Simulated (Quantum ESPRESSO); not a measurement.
Projected density-of-states run of Al2Au (part 1 of 2)

System: Al2Au (P-1, 3 atoms in the cell).
Method: Kohn-Sham DFT of a periodic cell, PBE with TS, spin-orbit coupling, PseudoDojo 0.4 FR PBE stringent, no spin polarisation (Quantum ESPRESSO 7.5).

The structure derives from an entry of the Crystallography Open Database.

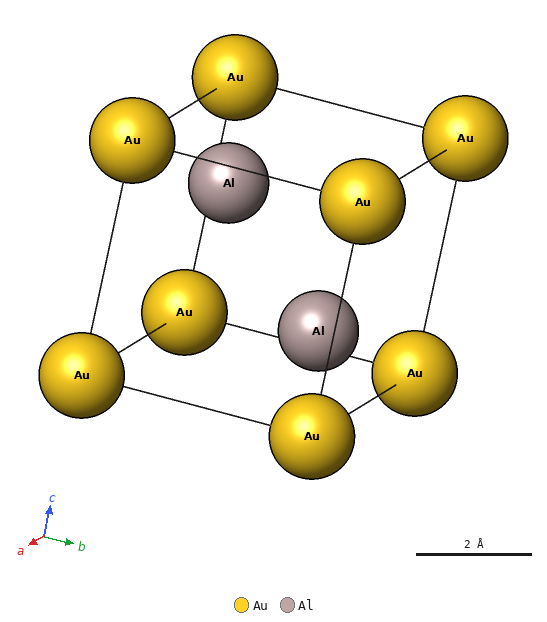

Fig. 1: The input geometry (spheres-only view of the reduced cell, seen slightly off an axis). An atom can appear more than once, as a periodic image.

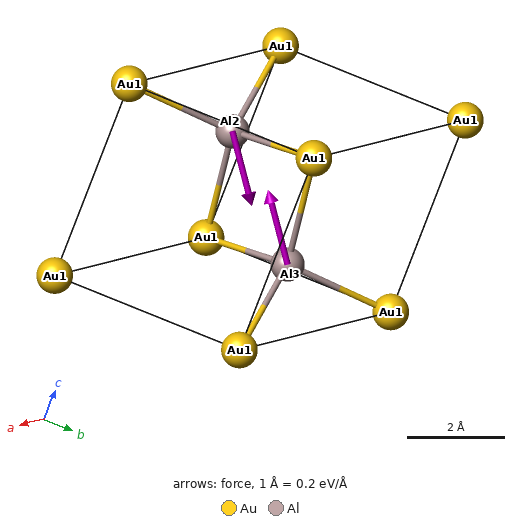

Fig. 2: Forces on the atoms as pink arrows (ball-and-stick view of the reduced cell, seen at an oblique angle; atoms are numbered from 1 in the order of the input). The largest act on Al2, Al3 (0.32 eV/Å). 

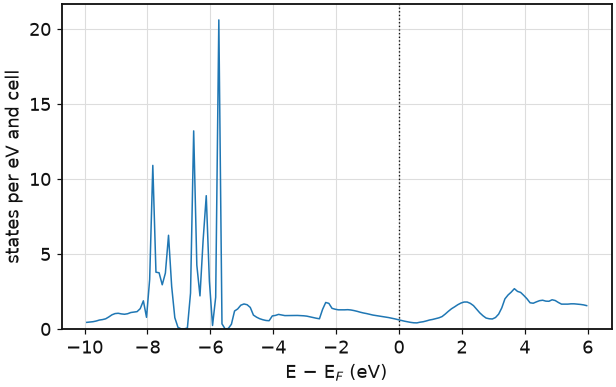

Fig. 3: Density of states from the levels on the mesh of the run, whose fine structure reflects that mesh, with energies from the Fermi level of the run. At the top of the window the curve may fall because the computed bands end.

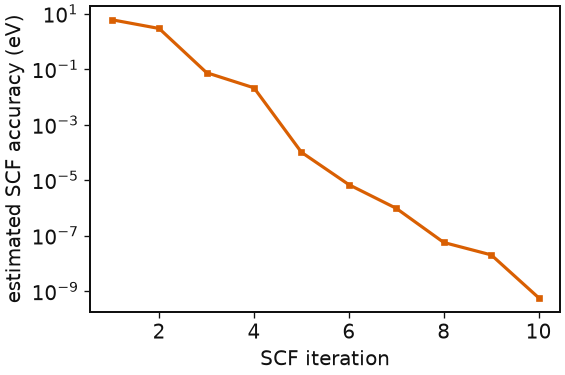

Fig. 4: Convergence of the self-consistent field: estimated SCF accuracy against the iteration. The field takes 10 iterations in all.

These pictures come from the run below.

## The input
```
&CONTROL
  calculation = 'scf'
  prefix = 'pwscf'
  outdir = './tmp'
  pseudo_dir = './pseudo'
  tprnfor = .true.
  tstress = .true.
  disk_io = 'low'
/
&SYSTEM
  ibrav = 0
  nat = 3
  ntyp = 2
  ecutwfc = 76
  nbnd = 38
  occupations = 'smearing'
  smearing = 'mv'
  degauss = 0.00367493
  noncolin = .true.
  lspinorb = .true.
  vdw_corr = 'ts'
/
&ELECTRONS
  conv_thr = 6d-10
  electron_maxstep = 120
  mixing_beta = 0.5
/
ATOMIC_SPECIES
Au   196.9666 Au.upf
Al    26.9815 Al.upf
CELL_PARAMETERS angstrom
   0.0651520000    3.0387970000    2.9704370000
   3.0821560000    0.0174860000    3.0181030000
   3.0240500000    3.0283580000    0.0755910000
ATOMIC_POSITIONS crystal
Au     0.0000000000    0.0000000000    0.0000000000
Al     0.7500000000    0.7500000000    0.7500000000
Al     0.2500000000    0.2500000000    0.2500000000
K_POINTS automatic
3 3 3 0 0 0
```

## File pp_density.in
```
&INPUTPP
  prefix = 'pwscf'
  outdir = './tmp'
  filplot = 'density.dat'
  plot_num = 0
/
&PLOT
  nfile = 1
  filepp(1) = 'density.dat'
  iflag = 3
  output_format = 6
  fileout = 'density.cube'
/
```

## File pp_potential.in
```
&INPUTPP
  prefix = 'pwscf'
  outdir = './tmp'
  filplot = 'potential.dat'
  plot_num = 11
/
&PLOT
  nfile = 1
  filepp(1) = 'potential.dat'
  iflag = 3
  output_format = 6
  fileout = 'potential.cube'
/
```

## File nscf.in
```
&CONTROL
  calculation = 'nscf'
  prefix = 'pwscf'
  outdir = './tmp'
  pseudo_dir = './pseudo'
  disk_io = 'low'
/
&SYSTEM
  ibrav = 0
  nat = 3
  ntyp = 2
  ecutwfc = 76
  nbnd = 38
  occupations = 'tetrahedra_opt'
  noncolin = .true.
  lspinorb = .true.
  vdw_corr = 'ts'
/
&ELECTRONS
  conv_thr = 1d-08
  electron_maxstep = 120
  mixing_beta = 0.5
/
ATOMIC_SPECIES
Au   196.9666 Au.upf
Al    26.9815 Al.upf
CELL_PARAMETERS angstrom
   0.0651520000    3.0387970000    2.9704370000
   3.0821560000    0.0174860000    3.0181030000
   3.0240500000    3.0283580000    0.0755910000
ATOMIC_POSITIONS crystal
Au     0.0000000000    0.0000000000    0.0000000000
Al     0.7500000000    0.7500000000    0.7500000000
Al     0.2500000000    0.2500000000    0.2500000000
K_POINTS automatic
5 5 5 0 0 0
```

## File projwfc.in
```
&PROJWFC
  prefix = 'pwscf'
  outdir = './tmp'
  filpdos = 'p'
  Emin = -4
  Emax = 21
  DeltaE = 0.05
/
```

Launched with:
```bash
OMP_NUM_THREADS=1 pw.x -in pw.in > pw.out
OMP_NUM_THREADS=1 pp.x -in pp_density.in > pp_density.out
OMP_NUM_THREADS=1 pp.x -in pp_potential.in > pp_potential.out
OMP_NUM_THREADS=1 pw.x -in nscf.in > nscf.out
OMP_NUM_THREADS=1 projwfc.x -in projwfc.in > projwfc.out
```

## Output
```
This program is part of the open-source Quantum ESPRESSO suite
     for quantum simulation of materials; please cite
         "P. Giannozzi et al., J. Phys.:Condens. Matter 21 395502 (2009);
         "P. Giannozzi et al., J. Phys.:Condens. Matter 29 465901 (2017);
         "P. Giannozzi et al., J. Chem. Phys. 152 154105 (2020);
          URL
     in publications or presentations arising from this work. More details at

     Message from routine setup:
     using ibrav=0 with symmetry is DISCOURAGED, use correct ibrav instead

     G-vector sticks info
     --------------------
     sticks:   dense  smooth     PW     G-vecs:    dense   smooth      PW
     Sum        1371    1371    385                32627    32627    4989

     Using Slab Decomposition

     bravais-lattice index     =            0
     lattice parameter (alat)  =       8.0312  a.u.
     unit-cell volume          =     364.4101 (a.u.)^3
     number of atoms/cell      =            3
     number of atomic types    =            2
     number of electrons       =        25.00
     number of Kohn-Sham states=           38
     kinetic-energy cutoff     =      76.0000  Ry
     charge density cutoff     =     304.0000  Ry
     scf convergence threshold =      6.0E-10
     mixing beta               =       0.5000
     number of iterations used =            8  plain     mixing
     Exchange-correlation= PBE
                           (   1   4   3   4   0   0   0)
     Non magnetic calculation with spin-orbit

     celldm(1)=   8.031231  celldm(2)=   0.000000  celldm(3)=   0.000000
     celldm(4)=   0.000000  celldm(5)=   0.000000  celldm(6)=   0.000000

     crystal axes: (cart. coord. in units of alat)
               a(1) = (   0.015330   0.715020   0.698935 )
               a(2) = (   0.725223   0.004114   0.710151 )
               a(3) = (   0.711550   0.712564   0.017786 )

     reciprocal axes: (cart. coord. in units 2 pi/alat)
               b(1) = ( -0.719230  0.699975  0.730439 )
               b(2) = (  0.689895 -0.706579  0.707708 )
               b(3) = (  0.717726  0.705075 -0.737043 )

     PseudoPot. # 1 for Au read from file:
     Au.upf
     Pseudo is Norm-conserving + core correction, Zval = 19.0
     Generated using ONCVPSP code by D. R. Hamann
     Using radial grid of 1356 points, 12 beta functions with:
                l(1) =   0
                l(2) =   0
                l(3) =   1
                l(4) =   1
                l(5) =   1
                l(6) =   1
                l(7) =   2
                l(8) =   2
                l(9) =   2
               l(10) =   2
               l(11) =   3
               l(12) =   3

     PseudoPot. # 2 for Al read from file:
     Al.upf
     Pseudo is Norm-conserving + core correction, Zval =  3.0
     Generated using ONCVPSP code by D. R. Hamann
     Using radial grid of 1876 points, 10 beta functions with:
                l(1) =   0
                l(2) =   0
                l(3) =   1
                l(4) =   1
                l(5) =   1
                l(6) =   1
                l(7) =   2
                l(8) =   2
                l(9) =   2
               l(10) =   2

     atomic species   valence    mass     pseudopotential
     Au               19.00   196.96660     Au( 1.00)
     Al                3.00    26.98150     Al( 1.00)

      2 Sym. Ops., with inversion, found

   Cartesian axes

     site n.     atom                  positions (alat units)
         1        Au     tau(   1) = (   0.0000000   0.0000000   0.0000000  )
         2        Al     tau(   2) = (   1.0890774   1.0737742   1.0701547  )
         3        Al     tau(   3) = (   0.3630258   0.3579247   0.3567182  )

     number of k points=    14  Marzari-Vanderbilt smearing, width (Ry)=  0.0037
                       cart. coord. in units 2pi/alat
        k(    1) = (   0.0000000   0.0000000   0.0000000), wk =   0.0370370
        k(    2) = (   0.2392420   0.2350249  -0.2456811), wk =   0.0740741
        k(    3) = (   0.2299650  -0.2355263   0.2359026), wk =   0.0740741
        k(    4) = (   0.4692070  -0.0005013  -0.0097785), wk =   0.0740741
        k(    5) = (  -0.0092770  -0.4705512   0.4815837), wk =   0.0740741
        k(    6) = (  -0.2397434   0.2333249   0.2434797), wk =   0.0740741
        k(    7) = (  -0.0005014   0.4683498  -0.0022014), wk =   0.0740741
        k(    8) = (  -0.4789854  -0.0017001   0.4891608), wk =   0.0740741
        k(    9) = (  -0.0097784  -0.0022014   0.4793823), wk =   0.0740741
        k(   10) = (   0.2294636   0.2328235   0.2337012), wk =   0.0740741
        k(   11) = (  -0.2490204  -0.2372264   0.7250634), wk =   0.0740741
        k(   12) = (  -0.4697085   0.4688512   0.0075770), wk =   0.0740741
        k(   13) = (  -0.2304665   0.7038761  -0.2381040), wk =   0.0740741
        k(   14) = (  -0.7089505   0.2338262   0.2532581), wk =   0.0740741

     Dense  grid:    32627 G-vectors     FFT dimensions: (  45,  45,  45)

   TS-vdW initialization
   ---------------------

   Determining TS-vdW damping function parameters...
     ddamp = 20.000000
     sR =  0.940000
   Initializing species #   1 with atomic symbol Au
     Equispaced/Uniform radial atomic grid detected...
     Radial grid parameter: NrgpA is  1356.
     Radial grid parameter: gfctrA is  1.000000.
     Radial grid parameter: dxA is  0.010000.
     The number of valence electrons, eref, is        18.999998895711805.
     The reference free atom volume, vref, is       124.727613374006154 bohr^3.
     Determining intial radial grid cutoff...
     An acceptable radial grid cutoff was determined by retaining  789 of 1356 radial grid points.
     The magnitude of the atomic pseudo-density at the radial grid cutoff is  3.112663E-06.
     Using this radial grid cutoff value of         7.880000000000000 au:
     The free atom volume computed with this cutoff is       123.498378934620419 bohr^3 with an error of  0.986%.
     Linear grid spacing was computed as:         0.008880000000000 bohr.
     The free atom static dipole polarizability is     36.500000 bohr^3.
     The free atom homonuclear C6 coefficient is    298.000000 Hartree bohr^6.
     The free atom vdW radius is      3.860000 bohr.
   Initializing species #   2 with atomic symbol Al
     Equispaced/Uniform radial atomic grid detected...
     Radial grid parameter: NrgpA is  1876.
     Radial grid parameter: gfctrA is  1.000000.
     Radial grid parameter: dxA is  0.010000.
     The number of valence electrons, eref, is         2.999999040959109.
     The reference free atom volume, vref, is       122.221180336159193 bohr^3.
     Determining intial radial grid cutoff...
     An acceptable radial grid cutoff was determined by retaining 1163 of 1876 radial grid points.
     The magnitude of the atomic pseudo-density at the radial grid cutoff is  3.047399E-07.
     Using this radial grid cutoff value of        11.619999999999999 au:
     The free atom volume computed with this cutoff is       121.004134986889412 bohr^3 with an error of  0.996%.
     Linear grid spacing was computed as:         0.012620000000000 bohr.
     The free atom static dipole polarizability is     60.000000 bohr^3.
     The free atom homonuclear C6 coefficient is    528.000000 Hartree bohr^6.
     The free atom vdW radius is      4.330000 bohr.

     Initial potential from superposition of free atoms

     starting charge      24.9950, renormalised to      25.0000
     Starting wfcs are   36 randomized atomic wfcs +    2 random wfcs

     Self-consistent Calculation

     iteration #  1     ecut=    76.00 Ry     beta= 0.50
     Davidson diagonalization with overlap
     ethr =  1.00E-02,  avg # of iterations =  5.6

     total energy              =    -304.65567743 Ry
     estimated scf accuracy    <       0.43760342 Ry

     iteration #  2     ecut=    76.00 Ry     beta= 0.50
     Davidson diagonalization with overlap
     ethr =  1.75E-03,  avg # of iterations =  3.0

     total energy              =    -304.78994797 Ry
     estimated scf accuracy    <       0.21479176 Ry

     iteration #  3     ecut=    76.00 Ry     beta= 0.50
     Davidson diagonalization with overlap
     ethr =  8.59E-04,  avg # of iterations =  3.2

     total energy              =    -304.82539888 Ry
     estimated scf accuracy    <       0.00542766 Ry

     iteration #  4     ecut=    76.00 Ry     beta= 0.50
     Davidson diagonalization with overlap
     ethr =  2.17E-05,  avg # of iterations =  5.6

     total energy              =    -304.82590565 Ry
     estimated scf accuracy    <       0.00156949 Ry

     iteration #  5     ecut=    76.00 Ry     beta= 0.50
     Davidson diagonalization with overlap
     ethr =  6.28E-06,  avg # of iterations =  2.0

     total energy              =    -304.82619593 Ry
     estimated scf accuracy    <       0.00000759 Ry

     iteration #  6     ecut=    76.00 Ry     beta= 0.50
     Davidson diagonalization with overlap
     ethr =  3.04E-08,  avg # of iterations =  3.1

     total energy              =    -304.82620174 Ry
     estimated scf accuracy    <       0.00000050 Ry

     iteration #  7     ecut=    76.00 Ry     beta= 0.50
     Davidson diagonalization with overlap
     ethr =  2.00E-09,  avg # of iterations =  2.1

     total energy              =    -304.82620160 Ry
     estimated scf accuracy    <       0.00000007 Ry

     iteration #  8     ecut=    76.00 Ry     beta= 0.50
     Davidson diagonalization with overlap
     ethr =  2.76E-10,  avg # of iterations =  2.0

     total energy              =    -304.82620161 Ry
     estimated scf accuracy    <          4.1E-09 Ry

     iteration #  9     ecut=    76.00 Ry     beta= 0.50
     Davidson diagonalization with overlap
     ethr =  1.63E-11,  avg # of iterations =  2.3

     total energy              =    -304.82620162 Ry
     estimated scf accuracy    <          1.5E-09 Ry

     iteration # 10     ecut=    76.00 Ry     beta= 0.50
     Davidson diagonalization with overlap
     ethr =  6.02E-12,  avg # of iterations =  1.6

     End of self-consistent calculation

          k = 0.0000 0.0000 0.0000 (  4075 PWs)   bands (ev):

   -95.9559 -95.9559 -59.6009 -59.6009 -43.0531 -43.0531 -43.0281 -43.0281
     0.6220   0.6220   3.9613   3.9613   4.0240   4.0240   5.0236   5.0236
     5.7418   5.7418   5.8164   5.8164  12.9519  12.9519  13.5042  13.5042
    14.4282  14.4282  14.7132  14.7132  14.7324  14.7324  15.1014  15.1014
    15.4261  15.4261  16.6600  16.6600  16.7699  16.7701

          k = 0.2392 0.2350-0.2457 (  4088 PWs)   bands (ev):

   -95.9559 -95.9559 -59.6010 -59.6010 -43.0541 -43.0541 -43.0286 -43.0286
     2.0007   2.0007   3.9863   3.9863   4.1097   4.1097   5.2168   5.2168
     5.5455   5.5455   5.9728   5.9728   7.7535   7.7535  11.5605  11.5605
    12.1404  12.1404  14.0172  14.0172  14.8967  14.8967  15.1226  15.1226
    15.3287  15.3287  18.0627  18.0627  18.5245  18.5245

          k = 0.2300-0.2355 0.2359 (  4073 PWs)   bands (ev):
```

Cost: the Quantum ESPRESSO run behind this (3 atoms in its input) needed 4.1 min of wall time on one thread of Intel Xeon Platinum 8581C (Emerald Rapids). The host was shared, so the time is rough.
